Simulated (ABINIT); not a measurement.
## Sb: optical-spectrum calculation (part 2 of 2)

Continued. System: Sb (P6₃/mmc, 2 atoms in the cell). Method: Kohn-Sham DFT of a periodic cell, LDA, PseudoDojo NC SR LDA v0.4.1 standard, no spin polarisation (ABINIT 10.8.3); cutoff 1088.46 eV, 10×10×6 k-mesh, fermi-dirac of 0.05 eV. The structure derives from a Materials Project entry.

Geometry of the input (Å; fractional positions):
```
3.3545  0.0000  0.0000
-1.6773  2.9051  0.0000
0.0000  0.0000  5.4702
Sb 0.6667  0.3333  0.7500
Sb 0.3333  0.6667  0.2500
```

**The program's output, continued**
```
--- !ResultsGS
iteration_state: {dtset: 1, }
comment   : Summary of ground state results
lattice_vectors:
- [  6.3391476,   0.0000000,   0.0000000, ]
- [ -3.1695738,   5.4898628,   0.0000000, ]
- [  0.0000000,   0.0000000,  10.3371055, ]
lattice_lengths: [   6.33915,    6.33915,   10.33711, ]
lattice_angles: [ 90.000,  90.000, 120.000, ] # degrees, (23, 13, 12)
lattice_volume:   3.5974213E+02
convergence: {deltae: -3.325E-12, res2:  2.959E-13, residm:  6.420E-05, diffor: null, }
etotal    :  -1.81458430E+02
entropy   :   0.00000000E+00
fermie    :   2.93771370E-01
cartesian_stress_tensor: # hartree/bohr^3
- [  6.38584421E-05,   0.00000000E+00,   0.00000000E+00, ]
- [  0.00000000E+00,   6.38584423E-05,   0.00000000E+00, ]
- [  0.00000000E+00,   0.00000000E+00,   1.05618436E-04, ]
pressure_GPa:  -2.2883E+00
xred      :
- [  6.6667E-01,   3.3333E-01,   7.5000E-01, Sb]
- [  3.3333E-01,   6.6667E-01,   2.5000E-01, Sb]
cartesian_forces: # hartree/bohr
- [ -2.12382280E-29,   1.22618967E-29,  -5.08756799E-32, ]
- [  2.12382280E-29,  -1.22618967E-29,   5.08756799E-32, ]
force_length_stats: {min:   2.45238461E-29, max:   2.45238461E-29, mean:   2.45238461E-29, }
...

 Integrated electronic density in atomic spheres:
 ------------------------------------------------
 Atom  Sphere_radius  Integrated_density
    1        2.00000         11.19713341
    2        2.00000         11.19713341
================================================================================

 ----iterations are completed or convergence reached----

 Mean square residual over all n,k,spin=   22.198E-08; max=  64.199E-06
 reduced coordinates (array xred) for    2 atoms
       0.666666666667      0.333333333333      0.750000000000
       0.333333333333      0.666666666667      0.250000000000
 rms dE/dt=  1.3463E-28; max dE/dt=  1.3463E-28; dE/dt below (all hartree)
    1       0.000000000000     -0.000000000000      0.000000000000
    2      -0.000000000000      0.000000000000     -0.000000000000

 cartesian coordinates (angstrom) at end:
    1      1.67726620930000     0.96837009743333     4.10262048750000
    2     -0.00000000000000     1.93674019486667     1.36754016250000

 cartesian forces (hartree/bohr) at end:
    1     -0.00000000000000     0.00000000000000    -0.00000000000000
    2      0.00000000000000    -0.00000000000000     0.00000000000000
 frms,max,avg= 1.4158849E-29 2.1238228E-29   0.000E+00  0.000E+00  0.000E+00 h/b

 cartesian forces (eV/Angstrom) at end:
    1     -0.00000000000000     0.00000000000000    -0.00000000000000
    2      0.00000000000000    -0.00000000000000     0.00000000000000
 frms,max,avg= 7.2807730E-28 1.0921136E-27   0.000E+00  0.000E+00  0.000E+00 e/A
 length scales=  1.889726125908  1.889726125908  1.889726125908 bohr
              =  1.000000000000  1.000000000000  1.000000000000 angstroms
 Fermi (or HOMO) energy (hartree) =   0.29377   Average Vxc (hartree)=  -0.41160
 Eigenvalues (hartree) for nkpt=  42  k points:
 kpt#   1, nband= 19, wtk=  0.00333, kpt=  0.0000  0.0000  0.0833 (reduced coord)
  -0.77830   -0.77796   -0.77754   -0.77754   -0.77730   -0.77730   -0.77712   -0.77712
  -0.77533   -0.77533   -0.18409   -0.05281    0.08814    0.42490    0.42490    0.47766
   0.48258    0.48258    0.58768
      occupation numbers for kpt#   1
   2.00000    2.00000    2.00000    2.00000    2.00000    2.00000    2.00000    2.00000
   2.00000    2.00000    2.00000    2.00000    2.00000    0.00000    0.00000    0.00000
   0.00000    0.00000    0.00000
 prteigrs : prtvol=0 or 1, do not print more k-points.

--- !EnergyTerms
iteration_state     : {dtset: 1, }
comment             : Components of total free energy in Hartree
kinetic             :  1.06164789740946E+02
hartree             :  3.91111236419352E+01
xc                  : -4.47954156152153E+01
Ewald energy        : -1.15119991986184E+02
psp_core            :  4.42991001708509E+00
local_psp           : -1.32508132017468E+02
non_local_psp       : -3.87401214665471E+01
internal            : -1.81457837685448E+02
'-kT*entropy'       : -5.91942126096587E-04
total_energy        : -1.81458429627574E+02
total_energy_eV     : -4.93773541618508E+03
band_energy         : -1.45709852955162E+01
...

 Cartesian components of stress tensor (hartree/bohr^3)
  sigma(1 1)=  6.38584421E-05  sigma(3 2)=  0.00000000E+00
  sigma(2 2)=  6.38584423E-05  sigma(3 1)=  0.00000000E+00
  sigma(3 3)=  1.05618436E-04  sigma(2 1)=  0.00000000E+00

-Cartesian components of stress tensor (GPa)         [Pressure= -2.2883E+00 GPa]
- sigma(1 1)=  1.87878023E+00  sigma(3 2)=  0.00000000E+00
- sigma(2 2)=  1.87878024E+00  sigma(3 1)=  0.00000000E+00
- sigma(3 3)=  3.10740168E+00  sigma(2 1)=  0.00000000E+00

================================================================================
== DATASET  2 ==================================================================

--- !DatasetInfo
iteration_state: {dtset: 2, }
dimensions: {natom: 2, nkpt: 42, mband: 27, nsppol: 1, nspinor: 1, nspden: 1, mpw: 4378, }
cutoff_energies: {ecut:  40.0, pawecutdg:  -1.0, }
electrons: {nelect:   3.00000000E+01, charge:   0.00000000E+00, occopt:   3.00000000E+00, tsmear:   1.83746611E-03, }
meta: {optdriver: 0, ionmov: 0, optcell: 0, iscf: -3, paral_kgb: 0, }
...

 mkfilename : getden/=0, take file _DEN from output of DATASET   1.

 Exchange-correlation functional for the present dataset will be:
  LDA: Perdew-Wang 92 LSD fit to Ceperley-Alder data - ixc=7
  J.P.Perdew and Y.Wang, PRB 45, 13244 (1992)

 Real(R)+Recip(G) space primitive vectors, cartesian coordinates (Bohr,Bohr^-1):
 R(1)=  6.3391476  0.0000000  0.0000000  G(1)=  0.1577499  0.0910770  0.0000000
 R(2)= -3.1695738  5.4898628  0.0000000  G(2)=  0.0000000  0.1821539  0.0000000
 R(3)=  0.0000000  0.0000000 10.3371055  G(3)=  0.0000000  0.0000000  0.0967389
 Unit cell volume ucvol=  3.5974213E+02 bohr^3
 Angles (23,13,12)=  9.00000000E+01  9.00000000E+01  1.20000000E+02 degrees

 getcut: wavevector=  0.0000  0.0000  0.0000  ngfft=  40  40  60
         ecut(hartree)=     40.000   => boxcut(ratio)=   2.03872
--------------------------------------------------------------------------------

================================================================================

--- !BeginCycle
iteration_state: {dtset: 2, }
solver: {iscf: -3, nstep: 120, nline: 4, wfoptalg: 0, }
tolerances: {tolwfr: 1.00E-12, }
...

     iter   Etot(hartree)      deltaE(h)  residm     vres2
 Non-SCF case, kpt    1 (  0.00000  0.00000  0.08333), residuals and eigenvalues=
  5.62E-13  7.22E-13  8.57E-13  1.55E-13  3.66E-13  3.88E-13  2.79E-13  4.68E-13
  2.44E-13  2.32E-13  2.81E-13  5.73E-13  4.54E-13  6.16E-13  6.11E-13  8.45E-13
  3.50E-13  7.15E-13  8.97E-13  4.45E-13  5.91E-13  9.84E-13  9.17E-13  8.26E-10
  9.64E-09  6.95E-07  9.11E-06
 -7.7830E-01 -7.7796E-01 -7.7754E-01 -7.7754E-01 -7.7730E-01 -7.7730E-01
 -7.7712E-01 -7.7712E-01 -7.7533E-01 -7.7533E-01 -1.8409E-01 -5.2814E-02
  8.8137E-02  4.2490E-01  4.2490E-01  4.7766E-01  4.8258E-01  4.8258E-01
  5.8768E-01  6.3959E-01  6.7595E-01  6.7595E-01  6.9952E-01  7.3622E-01
  7.3622E-01  7.6091E-01  7.7800E-01
 prteigrs : prtvol=0 or 1, do not print more k-points.

--- !ResultsGS
iteration_state: {dtset: 2, }
comment   : Summary of ground state results
lattice_vectors:
- [  6.3391476,   0.0000000,   0.0000000, ]
- [ -3.1695738,   5.4898628,   0.0000000, ]
- [  0.0000000,   0.0000000,  10.3371055, ]
lattice_lengths: [   6.33915,    6.33915,   10.33711, ]
lattice_angles: [ 90.000,  90.000, 120.000, ] # degrees, (23, 13, 12)
lattice_volume:   3.5974213E+02
convergence: {deltae:  0.000E+00, res2:  0.000E+00, residm:  9.983E-13, diffor:  0.000E+00, }
etotal    :  -1.81458430E+02
entropy   :   0.00000000E+00
fermie    :   2.93771371E-01
cartesian_stress_tensor: null
pressure_GPa: null
xred      :
- [  6.6667E-01,   3.3333E-01,   7.5000E-01, Sb]
- [  3.3333E-01,   6.6667E-01,   2.5000E-01, Sb]
cartesian_forces: null
force_length_stats: {min: null, max: null, mean: null, }
...

 Integrated electronic density in atomic spheres:
 ------------------------------------------------
 Atom  Sphere_radius  Integrated_density
    1        2.00000         11.19713338
    2        2.00000         11.19713338
================================================================================

 ----iterations are completed or convergence reached----

 Mean square residual over all n,k,spin=   55.871E-14; max=  99.830E-14
 reduced coordinates (array xred) for    2 atoms
       0.666666666667      0.333333333333      0.750000000000
       0.333333333333      0.666666666667      0.250000000000

 cartesian coordinates (angstrom) at end:
    1      1.67726620930000     0.96837009743333     4.10262048750000
    2     -0.00000000000000     1.93674019486667     1.36754016250000
 length scales=  1.889726125908  1.889726125908  1.889726125908 bohr
              =  1.000000000000  1.000000000000  1.000000000000 angstroms
 Eigenvalues (hartree) for nkpt=  42  k points:
 kpt#   1, nband= 27, wtk=  0.00333, kpt=  0.0000  0.0000  0.0833 (reduced coord)
  -0.77830   -0.77796   -0.77754   -0.77754   -0.77730   -0.77730   -0.77712   -0.77712
  -0.77533   -0.77533   -0.18409   -0.05281    0.08814    0.42490    0.42490    0.47766
   0.48258    0.48258    0.58768    0.63959    0.67595    0.67595    0.69952    0.73622
   0.73622    0.76091    0.77800
      occupation numbers for kpt#   1
   2.00000    2.00000    2.00000    2.00000    2.00000    2.00000    2.00000    2.00000
   2.00000    2.00000    2.00000    2.00000    2.00000    0.00000    0.00000    0.00000
   0.00000    0.00000    0.00000    0.00000    0.00000    0.00000    0.00000    0.00000
   0.00000    0.00000    0.00000
 prteigrs : prtvol=0 or 1, do not print more k-points.

--- !EnergyTerms
iteration_state     : {dtset: 2, }
comment             : Components of total free energy in Hartree
kinetic             :  1.06164787711832E+02
hartree             :  3.91111236419352E+01
xc                  : -4.47954156152153E+01
Ewald energy        : -1.15119991986184E+02
psp_core            :  4.42991001708509E+00
local_psp           : -1.32508132017468E+02
non_local_psp       : -3.87401194131288E+01
internal            : -1.81457837661144E+02
'-kT*entropy'       : -5.91942115481256E-04
total_energy        : -1.81458429603259E+02
...

--- !EnergyTermsDC
iteration_state     : {dtset: 2, }
comment             : '"Double-counting" decomposition of free energy'
band_energy         : -1.45709853396024E+01
Ewald energy        : -1.15119991986184E+02
psp_core            :  4.42991001708509E+00
xc_dc               : -5.61967703767475E+01
internal            : -1.81457837685449E+02
'-kT*entropy'       : -5.91942115481256E-04
total_energy_dc     : -1.81458429627564E+02
...

================================================================================
== DATASET  3 ==================================================================

--- !DatasetInfo
iteration_state: {dtset: 3, }
dimensions: {natom: 2, nkpt: 42, mband: 23, nsppol: 1, nspinor: 1, nspden: 1, mpw: 4378, }
cutoff_energies: {ecut:  40.0, pawecutdg:  -1.0, }
electrons: {nelect:   3.00000000E+01, charge:   0.00000000E+00, occopt:   3.00000000E+00, tsmear:   1.83746611E-03, }
meta: {optdriver: 8, wfk_task: 7, }
...

 mkfilename : getwfk/=0, take file _WFK from output of DATASET   2.

 Exchange-correlation functional for the present dataset will be:
  LDA: Perdew-Wang 92 LSD fit to Ceperley-Alder data - ixc=7
  J.P.Perdew and Y.Wang, PRB 45, 13244 (1992)

--------------------------------------------------------------------------------

 Computation of velocity matrix elements (DDK)

 Parameters extracted from the Abinit header:
    ecut:     40.0
    nkpt:    600
    mband:   27
    nsppol:  1
    nspinor: 1
    useylm:  0
    inclvkb: 2
    bmin: 1, bmax: 27
    Computing diagonal and off-diagonal matrix elements
    Between band index bmin: 1, bmax: 27

== END DATASET(S) ==============================================================
================================================================================

 -outvars: echo values of variables after computation  --------
            acell      1.8897261259E+00  1.8897261259E+00  1.8897261259E+00 Bohr
           etotal1    -1.8145842963E+02
           etotal2    -1.8145842963E+02
           etotal3     0.0000000000E+00
            fcart1    -2.1238228021E-29  1.2261896665E-29 -5.0875679898E-32
                       2.1238228021E-29 -1.2261896665E-29  5.0875679898E-32
            fcart3     0.0000000000E+00  0.0000000000E+00  0.0000000000E+00
                       0.0000000000E+00  0.0000000000E+00  0.0000000000E+00
            rprim      3.3545324186E+00  0.0000000000E+00  0.0000000000E+00
                      -1.6772662093E+00  2.9051102923E+00  0.0000000000E+00
                       0.0000000000E+00  0.0000000000E+00  5.4701606500E+00
           strten1     6.3858442064E-05  6.3858442286E-05  1.0561843620E-04
                       0.0000000000E+00  0.0000000000E+00  0.0000000000E+00
           strten3     0.0000000000E+00  0.0000000000E+00  0.0000000000E+00
                       0.0000000000E+00  0.0000000000E+00  0.0000000000E+00
           xangst      1.6772662093E+00  9.6837009743E-01  4.1026204875E+00
                      -3.2525288601E-17  1.9367401949E+00  1.3675401625E+00
             xred      6.6666666667E-01  3.3333333333E-01  7.5000000000E-01
                       3.3333333333E-01  6.6666666667E-01  2.5000000000E-01
 Calculation completed.
```

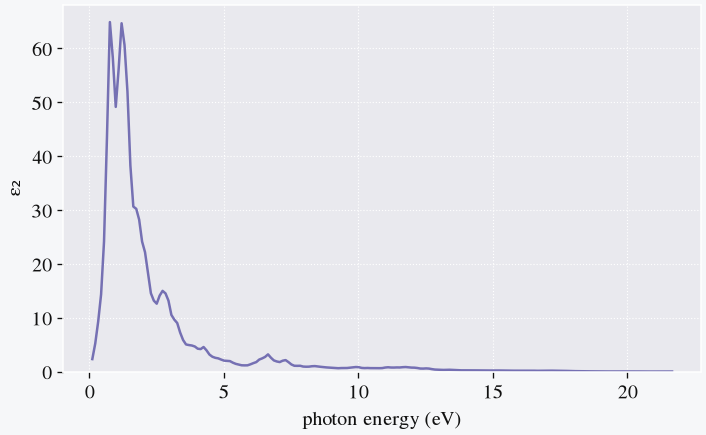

**Figure 1.** Imaginary part of the dielectric function (first component that the program prints). The highest peak, 64.9, lies at 0.76 eV.
